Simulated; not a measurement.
**Run report: Pd, field-gradient calculation**

System: Pd (Fm-3m, 1 atom in the cell).
Method: DFT, PBEsol, PAW with the program's default frozen-core files, scalar-relativistic, no spin polarisation.

The structure derives from an entry of the Crystallography Open Database. Its volume is 0.98 times that of the source entry. It belongs to a series of runs on one base structure; here: volume scaled by 0.98, PAW files. Figures and captions count atoms from 1; the log counts them from 0 in places.

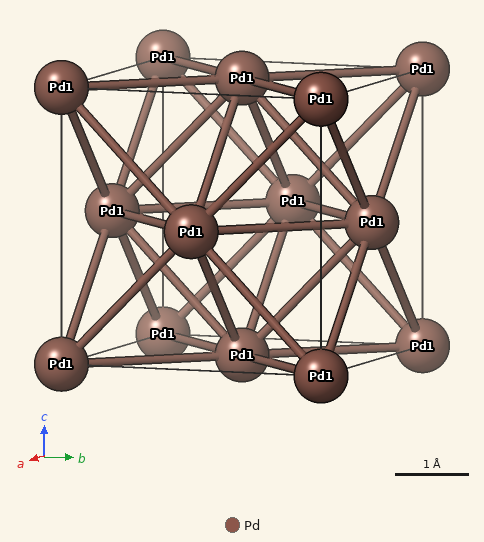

**Figure 1.** The structure as given in the input (ball-and-stick view of the cell 4 times as large as that of the calculation, set on its symmetry axes, seen slightly off an axis; atoms are numbered from 1 in the order of the input). Near neighbours in the crystal (not all of them lie inside the picture): Pd has 12 Pd at 2.73 Å.

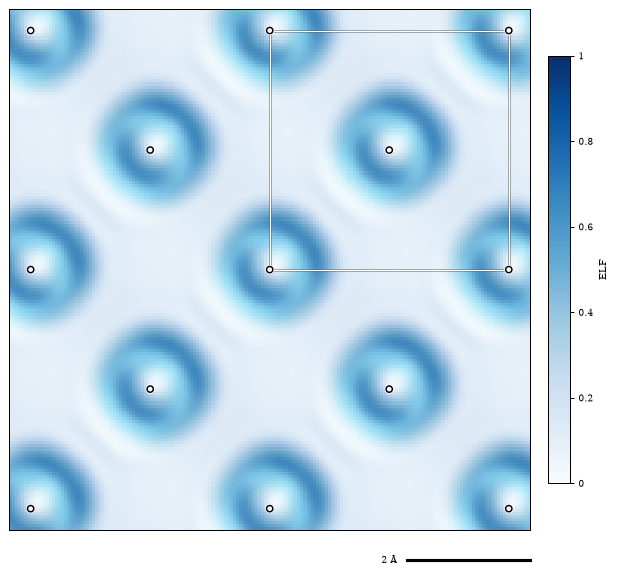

**Figure 2.** ELF on the (010) plane of the conventional cell. Circles mark the nuclei in the plane (Pd). The section cuts through Pd sites. Pd–Pd (2.73 Å): the ELF is about 0.20 at the midpoint (no localised pair between them). The strong features right at Pd lie inside the PAW spheres (semicore, d or f shells) and say nothing about bonding. In a PAW calculation such maps are meaningful between the atoms, not at the nuclei.

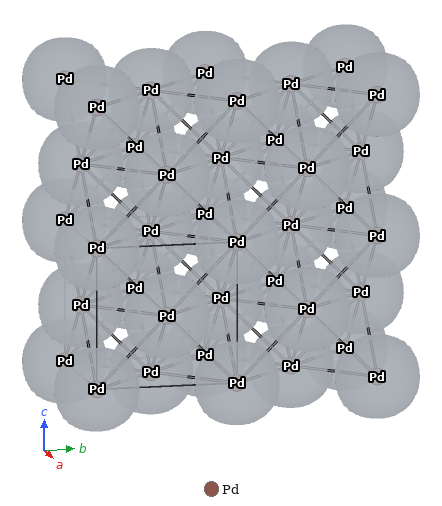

**Figure 3.** Isosurface of the valence pseudo-density at 0.4 e/Å³ (grey), seen slightly off an axis. Sticks mark near contacts. The outline is the cell set on symmetry axes. At this value the density breaks into separate islands; it holds about 90 % of the electrons treated as valence (semicore included). It is pinched off along the Pd–Pd (2.73 Å) contacts. On the grid the lowest density along these lines, outside the cores, is 0.31 e/Å³ (Pd–Pd, 2.73 Å).

The input that produced these results follows, with the program's output.

**Input file**
```yaml
crystal:
  lattice:
    - [0.0, 1.9318465866, 1.9318465866]
    - [1.9318465866, 0.0, 1.9318465866]
    - [1.9318465866, 1.9318465866, 0.0]
  atoms:
    - { symbol: Pd, position: [0.0, 0.0, 0.0] }
kpoints:
  mp_grid: { grid: [18, 18, 18] }
scf:
  occupations: { method: fermi_dirac, width: 0.05 }
hamiltonian:
  xc: pbesol
  pseudopotentials: { kind: paw }
output:
  forces: true
  stress: true
  eigenvalues: true
  efg: { contact_densities: true }
  write_density: true
  write_potential: true
  elf: true
  volumetric_format: npy
```

Command:
```bash
dft run input.yaml --threads 1 --pin off --max-ram 3072MiB --backend cpu --events-out ev --progress --plain --runs-dir out
```

**Output**
```
Pd: output.efg is read without spin–orbit coupling, which moves field gradients at and beside such atoms by some per cent and up to a factor of two; PAW files take it under magnetization.noncollinear and magnetization.spin_orbit
Engine: dft, aarch64-unknown-linux-gnu
Pseudopotentials: kind: paw
Pseudopotential: Pd, paw, valence charge 18, recommended cutoff 420 eV (normal), Pd.paw
Functional definition: PBEsol
  exchange = pbesol_x
  correlation = pbesol_c
Crystal: 1 atoms, lattice volume = 14.419 Å³
Basis set: ecut = 420 eV, 283 PW (Γ), exchange–correlation on 40×40×40 points (8 copies of the dense FFT grid, shifted against one another)
Bands: 13, of which v1, the nominal top of the filled ones, is band 9 counted from 1 (8 counted from 0)
Symmetry: 48 space group operations
Space group: Fm-3m (ITA 225), of the structure as read, at distance tolerance 2.4e-5 Å
k-points: 195 of 5832
Non-local potential: Pd, projectors of the file, l = 0: 2, l = 1: 2, l = 2: 2, l = 3: 1
PAW form: soft (Blöchl's): semilocal exchange-correlation on the pseudo side does not see the compensation charge
PAW frozen core: Pd, regenerated for the run's functional, and the local potential with it (the file was generated under x = pbe(κ = 0.804, μ = 0.2195149727645171), c = pbe(β = 0.06672455060314922))
PAW one-centre angular grid: Pd, 590 points (default); XC on 64 Gauss nodes
Initial density: superposition of atomic densities (neutral atoms: chi_scale 0, normalization atom), corrected by the library's trained network
Initial wavefunctions: pseudopotential atomic-orbital guess
Functional: x = pbesol(κ = 0.804, μ = 0.12345679012345678), c = pbesol(β = 0.046)
SCF iter   1: F=—  HF=-6906.661132 eV  |F-HF|=—  |Δ(HF+E_count)|=         —  Δρ=9.63e-3  dr2=1.09e-2  ethr=1.77e-3  ⟨swp⟩=5.5  Hψ=14741  notcnv=0
preconditioner: auto → none  [metal: Δε(μ)=0.003 eV  Ē_g=14.419 eV  σ=0.050 eV  W_gap=0.02  n_scr=8 (ndim 8)  ℏωp=30.9 eV  f_vac=0.000  D(μ)=2.17/eV (n_scr^D=26)  sad-step TF]
SCF iter   2: F=—  HF=-6906.658272 eV  |F-HF|=—  |Δ(HF+E_count)|=   2.86e-3  Δρ=2.56e-3  dr2=6.16e-4  ethr=6.08e-5  ⟨swp⟩=2.1  Hψ=4806  notcnv=0
SCF iter   3: F=—  HF=-6906.658122 eV  |F-HF|=—  |Δ(HF+E_count)|=   1.50e-4  Δρ=5.77e-4  dr2=1.02e-5  ethr=3.42e-6  ⟨swp⟩=2.4  Hψ=3373  notcnv=0
SCF iter   4: F=—  HF=-6906.658129 eV  |F-HF|=—  |Δ(HF+E_count)|=   7.15e-6  Δρ=6.64e-5  dr2=3.19e-7  ethr=5.65e-8  ⟨swp⟩=2.2  Hψ=3432  notcnv=0
iter 5 did not close the SCF: its close was put off for the readings that it lacked (scf_convergence_deferred on its scf_iter line)
SCF iter   5: F=-6906.658130 eV  HF=-6906.658130 eV  |F-HF|=2.00e-9  |Δ(HF+E_count)|=   1.80e-7  Δρ=7.02e-6  dr2=2.49e-9  ethr=1.77e-9  ⟨swp⟩=2.0  Hψ=4112  notcnv=0
SCF iter   6: F=-6906.658130 eV  HF=-6906.658130 eV  |F-HF|=1.91e-11  |Δ(HF+E_count)|=  8.24e-10  Δρ=6.24e-7  dr2=2.65e-11  ethr=1.38e-11  ⟨swp⟩=4.0  Hψ=12520  notcnv=0
SCF 1 converged in 6 iterations: F = -6906.658130 eV  dr2 = 2.65e-11
  greatest PAW one-centre occupation: 0.999 electrons in one spin orbital (limit 2), on the Pd atom at site 0 (counted from 0), in its partial waves of l = 0
SCF converged after 6 iterations
Free energy (F): -6906.658130 eV
Harris-Foulkes:  -6906.658130 eV  (|F-HF|=1.91e-11)
Internal energy: -6906.640581 eV  (E = F + TS)
E sigma→0 (E₀):  -6906.649355 eV
Entropy (-TS):   -0.017549 eV (-17.549 meV/atom)
Fermi energy:    20.276338 eV
--- Per-component energies (eV) ---
  E_band       = -129.676988
  E_kinetic    = 513.869545
  E_local      = -1716.532511  (includes V_loc(G=0)·N_el)
  E_nonlocal   = 219.157839
  E_hartree    = 697.417900
  E_xc         = -167.942253
  E_vxc        = -211.521910  (∫ρ·V_xc dr)
  E_paw        = -3684.758502  (= ΣΔE_a)
  E_vpaw       = -329.486209  (= ΣTr[D̂ρ^β])
  E_aug_tail   = 0.000227  (compensation charges beyond the density's cutoff)
  E_ewald      = -2768.155350
  E_core_change = 0.302524  (= ΣΔE_core)
  E_smearing   = -0.017549  (= −TS)
  E_closure    = -0.000000  (closes the sum)
  Σ components = -6906.658130   (vs F -6906.658130, Δ=0.00e0)
--- Forces (eV/Å), atoms counted from 1 ---
  atom   1  Pd    -0.00000000     0.00000000     0.00000000
  max |Σ_I F_I| component: 2.21e-32 eV/Å
--- Stress (GPa, compression-positive) ---
        1.895285       0.000000       0.000000
       -0.000000       1.895285      -0.000000
        0.000000      -0.000000       1.895285
  P = ⅓ Tr σ = 1.8953 GPa (18.953 kbar)
--- PAW observables at the nuclei: V_zz in 10²¹ V/m², potentials from the cell's mean, atoms counted from 1 ---
  atom   1  Pd V_zz =    +0.000000   η = 0.0000   by run symmetry: forbidden
            electrostatic potential = -7256.122159 V   contact ρ = 864350.830742 e/Å³
--- Band table (eV; the first three rows and the last of 195) ---
  k-point 0: bands = ["-63.8785", "-29.3763", "-29.3763", "-29.3763", "12.8374", "17.3038", "17.3038", "17.3038", "18.9991", "18.9991", "37.2075", "42.0317", "42.0317"]
  k-point 1: bands = ["-63.8767", "-29.3902", "-29.3783", "-29.3783", "12.9526", "17.2612", "17.3447", "17.3447", "18.9788", "18.9788", "37.3370", "41.3126", "42.1703"]
  k-point 2: bands = ["-63.8714", "-29.4300", "-29.3839", "-29.3839", "13.2853", "17.1548", "17.4515", "17.4515", "18.9361", "18.9361", "37.6424", "39.8186", "42.5691"]
  k-point 194: bands = ["-63.7975", "-29.6962", "-29.6515", "-29.5478", "15.6992", "16.3602", "17.1321", "18.9418", "20.5823", "28.4717", "29.9704", "30.7227", "32.0279"]
```

**File rho_z.tsv**
```
# z_ang	rho[e/angstrom^3]
# format = dft-planar-average/11
# lattice	0.000000000	1.931846587	1.931846587
# lattice	1.931846587	0.000000000	1.931846587
# lattice	1.931846587	1.931846587	0.000000000
# sites	1
# site	46	0.000000000	0.000000000	0.000000000
0.000000	2.600643e0
0.136602	2.521452e0
0.273204	2.287176e0
0.409807	1.919017e0
0.546409	1.473776e0
0.683011	1.038164e0
0.819613	6.923468e-1
0.956215	4.696674e-1
1.092817	3.498931e-1
1.229420	2.932814e-1
1.366022	2.761370e-1
1.502624	2.932814e-1
1.639226	3.498931e-1
1.775828	4.696674e-1
1.912431	6.923468e-1
2.049033	1.038164e0
2.185635	1.473776e0
2.322237	1.919017e0
2.458839	2.287176e0
2.595441	2.521452e0
```

**File v_z.tsv**
```
# z_ang	v_es[eV]	v_tot[eV]
# format = dft-planar-average/11
# xc	pbesol
# density_cutoff_ev	1680
# datasets	Pd=:simpson_from_first_knot:soft:shift=-946360
# lattice	0.000000000	1.931846587	1.931846587
# lattice	1.931846587	0.000000000	1.931846587
# lattice	1.931846587	1.931846587	0.000000000
# sites	1
# site	46	0.000000000	0.000000000	0.000000000
0.000000	1.226096e0	-1.461433e1
0.136602	1.806479e0	-1.392696e1
0.273204	3.426488e0	-1.198970e1
0.409807	5.789511e0	-9.108240e0
0.546409	8.574599e0	-5.628684e0
0.683011	1.154623e1	-1.837980e0
0.819613	1.452882e1	2.014285e0
0.956215	1.726982e1	5.573722e0
1.092817	1.938782e1	8.349634e0
1.229420	2.058799e1	9.971979e0
1.366022	2.093676e1	1.046657e1
1.502624	2.058799e1	9.971979e0
1.639226	1.938782e1	8.349634e0
1.775828	1.726982e1	5.573722e0
1.912431	1.452882e1	2.014285e0
2.049033	1.154623e1	-1.837980e0
2.185635	8.574599e0	-5.628684e0
2.322237	5.789511e0	-9.108240e0
2.458839	3.426488e0	-1.198970e1
2.595441	1.806479e0	-1.392696e1
```

**Results in brief**

```json
{"quantity": "outcome", "value": "converged"}
{"quantity": "space group (tolerance 0.01 Å)", "value": "Fm-3m (225)"}
{"quantity": "electrons treated", "value": "18"}
{"quantity": "free energy", "value": "−6906.6581 eV"}
{"quantity": "Fermi energy", "value": "20.276 eV"}
{"quantity": "pressure", "value": "1.90 GPa"}
{"quantity": "field gradient V_zz (10²¹ V/m²)", "value": "zero at all sites"}
{"quantity": "largest force (length of the vector)", "value": "under 0.001 eV/Å"}
{"quantity": "hardware", "value": "1 thread of Arm Neoverse V1, 24 GiB of memory available, shared host"}
{"quantity": "wall time", "value": "4.4 s"}
{"quantity": "peak memory", "value": "0.34 GiB"}
```

**Notes**

The program warns: the field gradients leave out spin–orbit coupling.
